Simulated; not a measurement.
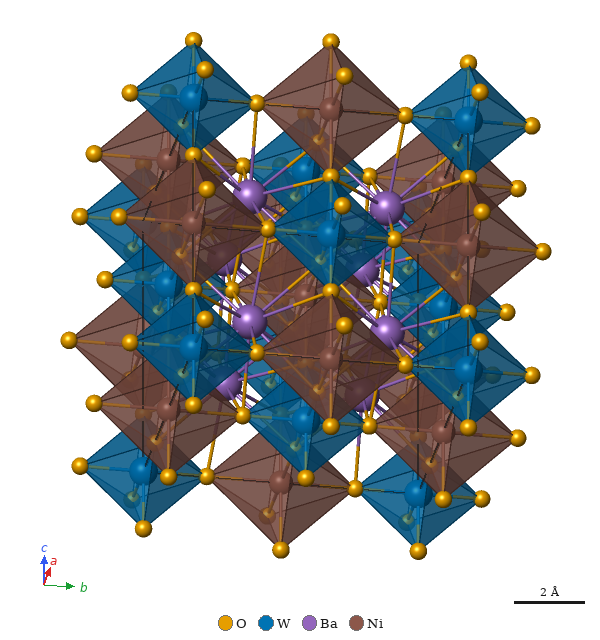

Polyhedral representation of a periodic structure, projected from a general direction. The lines enclose the conventional unit cell; boundary atoms appear with their images. Some neighbours outside the box are added. Cell: a = 8.041 Å, b = 8.041 Å, c = 8.041 Å, α = 90.00°, β = 90.00°, γ = 90.00°.

What can be read from this drawing?

Its composition is Ba₂NiWO₆. Symmetry: Fm-3m (No. 225), face-centred cubic lattice. The prototype is double perovskite (elpasolite, K₂NaAlF₆ type). Content of the cell: 8 Ba, 4 Ni, 4 W, 24 O (Z = 4). The polyhedra are NiO6 octahedra and WO6 octahedra; they share corners. The O atoms are each bonded to four Ba, one W and one Ni in a distorted octahedral arrangement (about 2.8 Å to Ba, 1.8 Å to W, 2.2 Å to Ni). About every W there are six O in an octahedral arrangement at about 1.8 Å. Ba bonds to twelve O in a cuboctahedral arrangement at about 2.8 Å. About every Ni there are six O in an octahedral arrangement at about 2.2 Å. The bonds build a three-dimensional framework.

The geometry is that of a structure as deposited in the Crystallography Open Database, scaled to 99.1 % of the listed volume, without relaxation. It was the input of a calculation with the program.

At this level of theory the cell isn't at rest (compressed, at 19 GPa and force components up to 3.8 eV/Å), so its distances can differ from those at equilibrium, the more so the softer the solid.

The run behind this (10 atoms in its input) took 98 s on one thread (processor not recorded). The program was a development build.
